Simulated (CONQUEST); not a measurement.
# LiCl (P1) in CONQUEST: convergence with k mesh

Aim: find how far k mesh must go before the results for LiCl settle, at LDA. This setting moves, with any that are tied to it; all else stays.

All numbers are computed with CONQUEST 1.3; they aren't measurements. Logs are shortened: lines on timing, memory, paths and dates and some standing lists are left out, and cuts for length are marked.

## Step 1: The cell of the first run

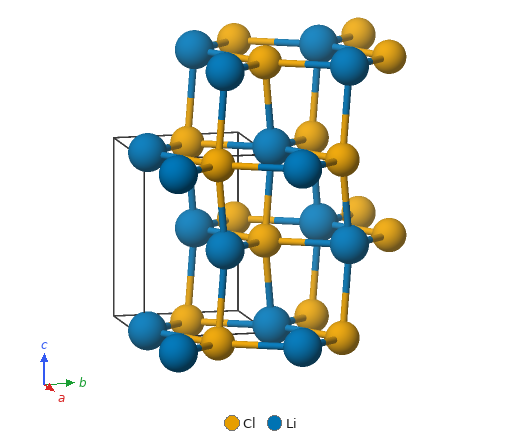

The structure, seen slightly off an axis (chlorine amber, lithium blue).

The cell isn't the ideal one: atoms moved at random.

## Step 2: With k mesh 1 × 1 × 1

Conquest_input reads:

```
IO.Title LiCl
IO.Coordinates coords.dat
IO.FractionalAtomicCoords T
IO.Iprint 2
IO.Iprint_init 1
General.NumberOfSpecies 2
General.PseudopotentialType hamann
AtomMove.TypeOfRun static
AtomMove.FullStress T
Grid.GridCutoff 120
DM.SolutionMethod diagon
Diag.MPMesh T
Diag.GammaCentred T
Diag.MPMeshX 1
Diag.MPMeshY 1
Diag.MPMeshZ 1
Diag.kT 0.00183747
minE.SCTolerance 1e-6
SC.MaxIters 100
IO.AtomChargeOutput T
%block ChemicalSpeciesLabel
1 35.450 Cl
2 6.940 Li
%endblock
```

coords.dat reads:

```
    6.8542870767     0.0000000000     0.0000000000
    0.0000000000     6.8542870767     0.0000000000
    0.0000000000     0.0000000000     9.6934257453
4
  0.0222375000   0.9636415000   0.5203655000 1 T T T
  0.5222375000   0.4636415000   0.0203655000 1 T T T
  0.4806760000   0.5307930000   0.5371290000 2 T T T
  0.9806760000   0.0307930000   0.0371290000 2 T T T
```

Potentials or basis: PseudoDojo NC LDA, DZP, grid cutoff 120 Ha.

Started as:

```console
OMP_NUM_THREADS=1 Conquest
```

Run time: 26 s. Hardware: 1 thread of Intel Xeon Platinum 8259CL at 2.50GHz (Skylake/Cascade Lake), shared host; peak memory 0.47 GiB.

Results:

```
Free energy            : -1281.9270 eV
Pressure               : 14.0 GPa
Band gap on the k mesh : 5.73 eV
Mulliken charges       : Cl -0.37; Li +0.37 e
```

## Step 3: With k mesh 2 × 2 × 2

Conquest_input, as its differences from that of step 2:

```diff
@@ -13,5 +13,5 @@
 Diag.GammaCentred T
-Diag.MPMeshX 1
-Diag.MPMeshY 1
-Diag.MPMeshZ 1
+Diag.MPMeshX 2
+Diag.MPMeshY 2
+Diag.MPMeshZ 2
 Diag.kT 0.00183747
```

coords.dat is that of step 2.

Potentials or basis: PseudoDojo NC LDA, DZP, grid cutoff 120 Ha.

Started as:

```console
OMP_NUM_THREADS=1 Conquest
```

It took 27 s on 1 thread of Intel Xeon Platinum 8259CL at 2.50GHz (Skylake/Cascade Lake), shared host; peak memory 0.46 GiB.

Results:

* Free energy: -1286.3848 eV
* Pressure: 0.2 GPa
* Largest force: 0.373 eV/Å
* Band gap on the k mesh: 6.06 eV
* Mulliken charges: Cl -0.37; Li +0.37 e

## Step 4: With k mesh 3 × 3 × 2

Conquest_input, as its differences from that of step 3:

```diff
@@ -13,4 +13,4 @@
 Diag.GammaCentred T
-Diag.MPMeshX 2
-Diag.MPMeshY 2
+Diag.MPMeshX 3
+Diag.MPMeshY 3
 Diag.MPMeshZ 2
```

coords.dat is that of step 3.

Started as:

```console
OMP_NUM_THREADS=1 Conquest
```

It took 32 s on 1 thread of Intel Xeon Platinum 8259CL at 2.50GHz (Skylake/Cascade Lake), shared host; peak memory 0.47 GiB.

Results:

| Property | Result |
| --- | --- |
| Free energy | -1286.7354 eV |
| Pressure | -1.5 GPa |
| Largest force | 0.413 eV/Å |
| Band gap on the k mesh | 6.12 eV |
| Mulliken charges | Cl -0.37; Li +0.37 e |

## Step 5: With k mesh 3 × 3 × 3

Conquest_input, as its differences from that of step 4:

```diff
@@ -15,3 +15,3 @@
 Diag.MPMeshY 3
-Diag.MPMeshZ 2
+Diag.MPMeshZ 3
 Diag.kT 0.00183747
```

coords.dat is that of step 4.

Started as:

```console
OMP_NUM_THREADS=1 Conquest
```

It took 32 s on 1 thread of Intel Xeon Platinum 8259CL at 2.50GHz (Skylake/Cascade Lake), shared host; peak memory 0.47 GiB.

What came out:

```yaml
Free_energy: -1286.7371 eV
Pressure: -1.5 GPa
Largest_force: 0.414 eV/Å
Band_gap_on_the_k_mesh: 6.12 eV
Mulliken_charges: Cl -0.38; Li +0.38 e
```

## Step 6: With k mesh 4 × 4 × 3

Conquest_input, as its differences from that of step 5:

```diff
@@ -13,4 +13,4 @@
 Diag.GammaCentred T
-Diag.MPMeshX 3
-Diag.MPMeshY 3
+Diag.MPMeshX 4
+Diag.MPMeshY 4
 Diag.MPMeshZ 3
```

coords.dat is that of step 5.

Potentials or basis: PseudoDojo NC LDA, DZP, grid cutoff 120 Ha.

Started as:

```console
OMP_NUM_THREADS=1 Conquest
```

Wall time 34 s (1 thread of Intel Xeon Platinum 8259CL at 2.50GHz (Skylake/Cascade Lake), shared host); peak memory 0.46 GiB.

Results (log left out):

```yaml
Free_energy: -1286.7691 eV
Pressure: -1.7 GPa
Largest_force: 0.419 eV/Å
Band_gap_on_the_k_mesh: 6.13 eV
Mulliken_charges: Cl -0.37; Li +0.37 e
```

## Step 7: With k mesh 5 × 5 × 4

Conquest_input, as its differences from that of step 6:

```diff
@@ -13,5 +13,5 @@
 Diag.GammaCentred T
-Diag.MPMeshX 4
-Diag.MPMeshY 4
-Diag.MPMeshZ 3
+Diag.MPMeshX 5
+Diag.MPMeshY 5
+Diag.MPMeshZ 4
 Diag.kT 0.00183747
```

coords.dat is that of step 6.

Started as:

```console
OMP_NUM_THREADS=1 Conquest
```

It took 47 s on 1 thread of Intel Xeon Platinum 8259CL at 2.50GHz (Skylake/Cascade Lake), shared host; peak memory 0.47 GiB.

It converged, with:

* Free energy: -1286.7737 eV
* Pressure: -1.7 GPa
* Largest force: 0.420 eV/Å
* Band gap on the k mesh: 6.13 eV
* Mulliken charges: Cl -0.37; Li +0.37 e

## Step 8: With k mesh 6 × 6 × 5

Conquest_input, as its differences from that of step 7:

```diff
@@ -13,5 +13,5 @@
 Diag.GammaCentred T
-Diag.MPMeshX 5
-Diag.MPMeshY 5
-Diag.MPMeshZ 4
+Diag.MPMeshX 6
+Diag.MPMeshY 6
+Diag.MPMeshZ 5
 Diag.kT 0.00183747
```

coords.dat is that of step 7.

Started as:

```console
OMP_NUM_THREADS=1 Conquest
```

Run time: 61 s. Hardware: 1 thread of Intel Xeon Platinum 8259CL at 2.50GHz (Skylake/Cascade Lake), shared host; peak memory 0.47 GiB.

The run converged. Its results:

- Free energy: -1286.7743 eV
- Pressure: -1.7 GPa
- Largest force: 0.420 eV/Å
- Band gap on the k mesh: 6.13 eV
- Mulliken charges: Cl -0.37; Li +0.37 e

## Step 9: With k mesh 7 × 7 × 5

Conquest_input, as its differences from that of step 8:

```diff
@@ -13,4 +13,4 @@
 Diag.GammaCentred T
-Diag.MPMeshX 6
-Diag.MPMeshY 6
+Diag.MPMeshX 7
+Diag.MPMeshY 7
 Diag.MPMeshZ 5
```

coords.dat is that of step 8.

Potentials or basis: PseudoDojo NC LDA, DZP, grid cutoff 120 Ha.

Started as:

```console
OMP_NUM_THREADS=1 Conquest
```

Wall time 65 s (1 thread of Intel Xeon Platinum 8259CL at 2.50GHz (Skylake/Cascade Lake), shared host); peak memory 0.47 GiB.

The run converged. Its results:

```
Free energy            : -1286.7744 eV
Pressure               : -1.7 GPa
Largest force          : 0.420 eV/Å
Band gap on the k mesh : 6.13 eV
Mulliken charges       : Cl -0.37; Li +0.37 e
```

## Step 10: With k mesh 9 × 9 × 7

Conquest_input, as its differences from that of step 9:

```diff
@@ -13,5 +13,5 @@
 Diag.GammaCentred T
-Diag.MPMeshX 7
-Diag.MPMeshY 7
-Diag.MPMeshZ 5
+Diag.MPMeshX 9
+Diag.MPMeshY 9
+Diag.MPMeshZ 7
 Diag.kT 0.00183747
```

coords.dat is that of step 9.

Started as:

```console
OMP_NUM_THREADS=1 Conquest
```

It took 1.8 min on 1 thread of Intel Xeon Platinum 8259CL at 2.50GHz (Skylake/Cascade Lake), shared host; peak memory 0.47 GiB.

Results (log left out):

| Item | Value |
| --- | --- |
| Free energy | -1286.7745 eV |
| Pressure | -1.7 GPa |
| Largest force | 0.420 eV/Å |
| Band gap on the k mesh | 6.13 eV |
| Mulliken charges | Cl -0.37; Li +0.37 e |

## Step 11: With k mesh 11 × 11 × 8

Conquest_input, as its differences from that of step 10:

```diff
@@ -13,5 +13,5 @@
 Diag.GammaCentred T
-Diag.MPMeshX 9
-Diag.MPMeshY 9
-Diag.MPMeshZ 7
+Diag.MPMeshX 11
+Diag.MPMeshY 11
+Diag.MPMeshZ 8
 Diag.kT 0.00183747
```

coords.dat is that of step 10.

Potentials or basis: PseudoDojo NC LDA, DZP, grid cutoff 120 Ha.

Started as:

```console
OMP_NUM_THREADS=1 Conquest
```

What it wrote:

```text
Simulation cell dimensions:     6.8543 a0 x     6.8543 a0 x     9.6934 a0

      Atomic coordinates (a0)
         Atom         X         Y         Z  Species
            1    0.1524    6.6051    5.0441        1
            2    3.5796    3.1779    0.1974        1
            3    3.2947    3.6382    5.2066        2
            4    6.7218    0.2111    0.3599        2

         Monkhorst-Pack mesh:  11 x  11 x   8 gamma-centred
        This calculation includes non-local pseudopotentials,
         with a maximum core radius of     10.20098956

    Job title: LiCl
    Job to be run: static calculation

[... 5 lines left out ...]
      Using Fermi-Dirac smearing

    Integration grid size:     36 x   36 x   48

    Integration grid spacing:  0.190 a0 x 0.190 a0 x 0.202 a0

    Number of species:  2
    --------------------------------------------------------
    |   #  mass (au)  Charge (e)  SF Rad (a0)  NSF  Label  |
    --------------------------------------------------------
    |   1     35.450       7.000        5.856   13  Cl     |
    |   2      6.940       3.000       10.501    6  Li     |
    --------------------------------------------------------
          SCF tolerance:                 0.00000100
          SCF iterations:               100

    LibXC version:  6. 2. 2
    Using the LDA functional Slater exchange
    Using the LDA functional Perdew & Wang

           radial cut-off to be used is taken to be max PAO cut-off radius for this species:    5.590663

           greatest ang. mom. for making density from PAOs:  2

           radial cut-off to be used is taken to be max PAO cut-off radius for this species:   10.200990

           greatest ang. mom. for making density from PAOs:  1
    Minimum blocs/proc is      972. Maximum blocs/proc is      972
    set_atom_dens: In set_atomic_density, electrons :      20.000000000000
 matrix_size & matrix_size_padH =           38          38

    Screened ion int: energy:     -31.690737174750 Ha

    new_SC_potl: Starting.  Tolerance:  0.10000E-05

    PulayMixSC: Starting Pulay mixing, A_up =  0.500 A_dn =  0.500
    PulayMixSC: Spin non-polarised calculation.
          Harris-Foulkes Energy            :       -47.290816762635131 Ha
          (TS=0 as O(N) or entropic contribution is negligible)
          DFT Total Energy                 :       -47.286041363566156 Ha
          Total number of electrons        :        20.000000000000110
    PulayMixSC: Pulay iteration     1 residual:              0.18983E-02
          Harris-Foulkes Energy            :       -47.288231447145762 Ha
          GroundState Energy (E-(1/2)TS)   :       -47.288231452473831 Ha
          Free Energy (E-TS)               :       -47.288231457801892 Ha
          DFT Total Energy                 :       -47.288075713661208 Ha
          Total number of electrons        :        20.000001128128467
    PulayMixSC: Pulay iteration     2 residual:              0.80523E-03
          Harris-Foulkes Energy            :       -47.288105637370180 Ha
          GroundState Energy (E-(1/2)TS)   :       -47.288105642859961 Ha
          Free Energy (E-TS)               :       -47.288105648349749 Ha
          DFT Total Energy                 :       -47.288087554283521 Ha
          Total number of electrons        :        20.000001613070690
    PulayMixSC: Pulay iteration     3 residual:              0.30498E-03
          Harris-Foulkes Energy            :       -47.288089272898851 Ha
          GroundState Energy (E-(1/2)TS)   :       -47.288089278560257 Ha
          Free Energy (E-TS)               :       -47.288089284221670 Ha
          DFT Total Energy                 :       -47.288089272524971 Ha
          Total number of electrons        :        20.000002072666682
    PulayMixSC: Pulay iteration     4 residual:              0.18728E-04
          Harris-Foulkes Energy            :       -47.288089277169419 Ha
          GroundState Energy (E-(1/2)TS)   :       -47.288089282823748 Ha
          Free Energy (E-TS)               :       -47.288089288478076 Ha
          DFT Total Energy                 :       -47.288089275752142 Ha
          Total number of electrons        :        20.000002218398308
    PulayMixSC: Pulay iteration     5 residual:              0.30993E-05
          Harris-Foulkes Energy            :       -47.288089276007248 Ha
          GroundState Energy (E-(1/2)TS)   :       -47.288089281647622 Ha
          Free Energy (E-TS)               :       -47.288089287288003 Ha
          DFT Total Energy                 :       -47.288089275994757 Ha
          Total number of electrons        :        20.000002247042026
    PulayMixSC: Pulay iteration     6 residual:              0.15602E-06
    PulayMixSC: Reached SCF tolerance of  0.15602E-06 after      6 iterations
      | Number of electrons      =        20.000002
      |* band energy as 2Tr[K.H] =       -15.486807381923271 Ha
      |  screened ion-ion energy =       -31.690737174750275 Ha
      |  Ha correction           =        -0.079075321585303 Ha
      |  XC correction           =        -0.031469604447844 Ha
      | GS Energy as E-(1/2)TS   =       -47.288089281647622 Ha
      | Free Energy as E-TS      =       -47.288089287288003 Ha
      |* Harris-Foulkes energy   =       -47.288089276007248 Ha
      |* DFT total energy        =       -47.288089275994757 Ha
      |  estimated accuracy      =        -0.000000000012491 Ha

    force: Forces on atoms (Ha/a0)
    force:  Atom   X              Y              Z
    force:     1  -0.0049359937   0.0063776930   0.0012716148
    force:     2  -0.0049359937   0.0063776930   0.0012716148
    force:     3   0.0049812975  -0.0063166406  -0.0012629821
    force:     4   0.0049812975  -0.0063166406  -0.0012629821

    force: Maximum force :        0.00637769(Ha/a0) on atom         1 in y direction
    force: Force Residual:        0.00815366 Ha/a0
    force: Total stress:          1.03717857     1.86994898    -0.10504381 GPa
                             1.86994898     1.29656558     0.12338977
                            -0.10504381     0.12338977     2.83675608
    force: Average pressure:     -1.72350008 GPa

    force: Finished force
    get_E_and_F: Change in energy during last step of electronic optimisation:  0.11622E-08

    BIBLIOGRAPHY: Please consider citing the following references in the conquest.bib file

    CONQUEST:         Bowler2002pt, Miyazaki2004, Nakata2020
    Basis:            Bowler2019
    DM:               Bowler:2006xr
    Pseudopotentials: Hamann2013, Bowler2019
    XC references from LibXC:
      P. A. M. Dirac.,  Math. Proc. Cambridge Philos. Soc. 26, 376 (1930)
```

It took 3.1 min on 1 thread of Intel Xeon Platinum 8259CL at 2.50GHz (Skylake/Cascade Lake), shared host; peak memory 0.47 GiB.

Results:

```yaml
Free_energy: -1286.7745 eV
Pressure: -1.7 GPa
Largest_force: 0.420 eV/Å
Band_gap_on_the_k_mesh: 6.13 eV
Mulliken_charges: Cl -0.37; Li +0.37 e
```

## Step 12: Result

| k mesh | energy less the tightest run, at zero smearing (meV/atom) | pressure (GPa) | largest force (eV/Å) | gap on the mesh (eV) | SCF cycles | CPU time (s) | peak memory (GiB) |
| --- | --- | --- | --- | --- | --- | --- | --- |
| 1 × 1 × 1 | 1211.87 | 13.99 | - | 5.731 | 6 | 26 | 0.47 |
| 2 × 2 × 2 | 97.42 | 0.20 | 0.373 | 6.064 | 6 | 26 | 0.46 |
| 3 × 3 × 2 | 9.77 | -1.48 | 0.413 | 6.119 | 6 | 32 | 0.47 |
| 3 × 3 × 3 | 9.33 | -1.49 | 0.414 | 6.119 | 6 | 32 | 0.47 |
| 4 × 4 × 3 | 1.33 | -1.67 | 0.419 | 6.127 | 6 | 34 | 0.46 |
| 5 × 5 × 4 | 0.19 | -1.72 | 0.420 | 6.128 | 6 | 47 | 0.47 |
| 6 × 6 × 5 | 0.05 | -1.72 | 0.420 | 6.128 | 6 | 61 | 0.47 |
| 7 × 7 × 5 | 0.01 | -1.72 | 0.420 | 6.128 | 6 | 64 | 0.47 |
| 9 × 9 × 7 | 0.00 | -1.72 | 0.420 | 6.128 | 6 | 110 | 0.47 |
| 11 × 11 × 8 | 0.00 | -1.72 | 0.420 | 6.128 | 6 | 180 | 0.47 |

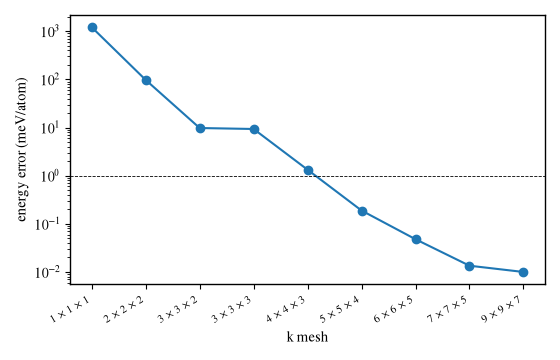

Size of the energy error against the tightest run, which is left out; errors under 0.01 meV/atom are drawn at 0.01, and the dashed line marks 1 meV/atom.

Against the tightest run, the energy stays within 1 meV/atom from 5 × 5 × 4 on; the pressure stays within 0.1 GPa from 4 × 4 × 3 on; the largest force stays within 0.005 eV/Å from 4 × 4 × 3 on; the gap on the mesh stays within 0.01 eV from 3 × 3 × 2 on. Meshes of other sizes hit other points, so gaps and Fermi surfaces needn't settle smoothly. The tightest run that finished is the yardstick and may itself not be fully converged.

Caveats: an odd mesh through Γ misses points on the zone boundary, where band edges often lie; the basis of atomic orbitals isn't converged, which shifts pressures, moduli and gaps.
